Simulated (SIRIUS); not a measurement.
**CsAu: 7 runs along one coordinate**

System: CsAu (2 atoms in the cell).
Method: Kohn-Sham DFT of a periodic cell, PBEsol, dojo-sr-pbesol-0.4.1-standard, no spin polarisation (SIRIUS 7.10.0).

The 7 runs differ only in the geometry, by an even scaling of the cell at fixed fractional positions. The structure derives from an entry of the Crystallography Open Database.

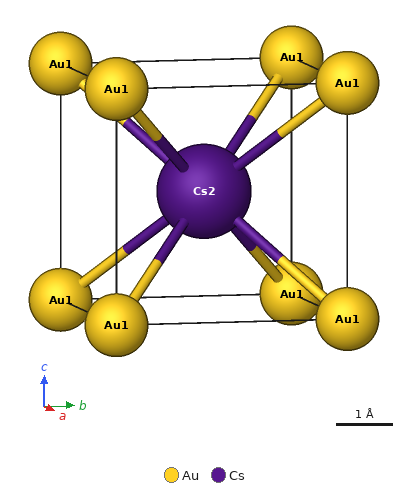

Figure 1. The structure of run 4 (ball-and-stick view of the cell of the calculation, seen slightly off an axis; atoms are numbered from 1 in the order of the input).

## Input of run 4
```
{
  "control": {
    "processing_unit": "cpu",
    "verbosity": 2,
    "num_bands_to_print": 22,
    "print_forces": true,
    "print_stress": true
  },
  "parameters": {
    "electronic_structure_method": "pseudopotential",
    "xc_functionals": ["XC_GGA_X_PBE_SOL", "XC_GGA_C_PBE_SOL"],
    "gk_cutoff": 8.8,
    "pw_cutoff": 17.6,
    "ngridk": [6, 6, 6],
    "shiftk": [0, 0, 0],
    "smearing": "fermi_dirac",
    "smearing_width": 0.0018374661,
    "num_bands": 22,
    "num_mag_dims": 0,
    "num_dft_iter": 100,
    "energy_tol": 1e-08,
    "density_tol": 1e-06
  },
  "iterative_solver": {
    "type": "davidson",
    "min_tolerance": 1e-09,
    "tolerance_scale": [0.1, 0.25]
  },
  "mixer": {
    "type": "anderson",
    "beta": 0.7,
    "max_history": 8
  },
  "settings": {
    "tol_ne": 1e-10,
    "pseudo_grid_cutoff": 6.5
  },
  "unit_cell": {
    "lattice_vectors": [
      [1.0, 0.0, 0.0],
      [0.0, 1.0, 0.0],
      [0.0, 0.0, 1.0]
    ],
    "lattice_vectors_scale": 8.0464538387,
    "atom_coordinate_units": "lattice",
    "atom_types": ["Au", "Cs"],
    "atom_files": {
      "Au": "Au.json",
      "Cs": "Cs.json"
    },
    "atoms": {
      "Au": [
        [0.0, 0.0, 0.0]
      ],
      "Cs": [
        [0.5, 0.5, 0.5]
      ]
    }
  }
}
```

Command:
```bash
upf_to_json Au.upf
upf_to_json Cs.upf
OMP_NUM_THREADS=1 sirius.scf --input=sirius.json --output=out.json --task=0
```

Run 2 has the same physical settings and fractional positions; its lattice vectors (Å) are:
```
   4.200452    0.000000    0.000000
   0.000000    4.200452    0.000000
   0.000000    0.000000    4.200452
```

## Results, with one run withheld

| run | volume per atom (Å³) | free energy per atom, from the lowest run given (meV) | pressure (GPa) | gap on the mesh (eV) |
| --- | --- | --- | --- | --- |
| 1 | 36.284 | 0.00 | −0.14 | 0.81 |
| 2 | 37.056 | ? | ? | ? |
| 3 | 37.828 | 4.02 | −0.67 | 0.87 |
| 4 | 38.600 | 7.79 | −0.89 | 0.90 |
| 5 | 39.372 | 12.54 | −1.08 | 0.93 |
| 6 | 40.144 | 18.14 | −1.24 | 0.96 |
| 7 | 40.916 | 24.48 | −1.39 | 0.98 |

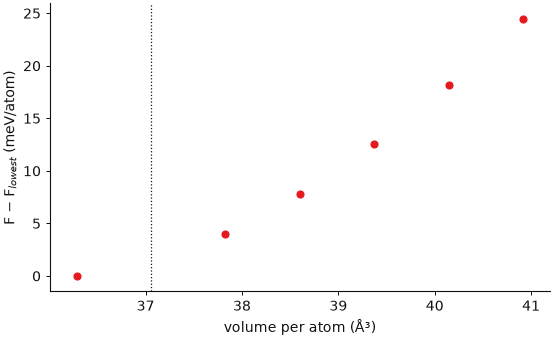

Figure 2. Free energy per atom of the runs given; the dotted line marks run 2.

Estimate the energy of run 2 from the others.

A cubic polynomial in V^(−2/3) (the Birch–Murnaghan form), fitted to the 6 runs given, misses them by under 0.01 meV per atom. With x = V^(−2/3) − 0.08724 Å⁻², it reads F = 8.9825 − 3925.1 x + 4.0748e+05 x² + 3.1058e+06 x³ (meV per atom). At run 2 it gives 1.37 meV per atom, and the run itself gives 1.37. The slope of the fit gives a pressure −dF/dV of −0.42 GPa there, and the run prints −0.43 GPa. The fit has no minimum inside this range. The gap on the mesh goes, without turning, from 0.81 eV in run 1 to 0.98 eV in run 7; run 2 has 0.84 eV. These are gaps of this functional on this mesh, which can miss the band edges; they aren't the measured gap.

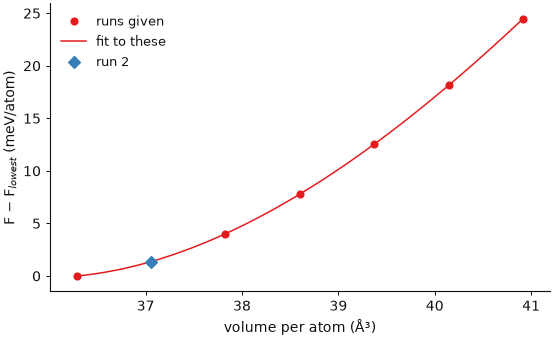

Figure 3. The fit and the withheld run.

## Some lines of the output (run 2)
```
[...]
[find] band gap (eV)                  :       0.83873708
[find] Efermi                         :       0.28910603
[find] Total energy                   :    -170.80553882 (Ha),    -341.61107764 (Ry)
[find] Free energy (E-TS)             :    -170.80553895 (Ha),    -341.61107790 (Ry)
[find] band gap (eV)                  :       0.83879665
[find] Efermi                         :       0.28910515
[find] Total energy                   :    -170.80553885 (Ha),    -341.61107770 (Ry)
[find] Free energy (E-TS)             :    -170.80553897 (Ha),    -341.61107795 (Ry)
[find] band gap (eV)                  :       0.83882067
[find] Efermi                         :       0.28910491
[find] Total energy                   :    -170.80553885 (Ha),    -341.61107771 (Ry)
[find] Free energy (E-TS)             :    -170.80553898 (Ha),    -341.61107796 (Ry)
[find] band gap (eV)                  :       0.83883068
[find] Efermi                         :       0.28910470
```

Notes: Spin–orbit coupling is left out, which matters for Au.

Time and hardware: 7 timed runs behind this (PBEsol single point; inputs of 2 atoms) took 71 to 74 s of wall time each (median 73 s), on one thread of Arm Neoverse V1. The hosts were shared with other jobs.
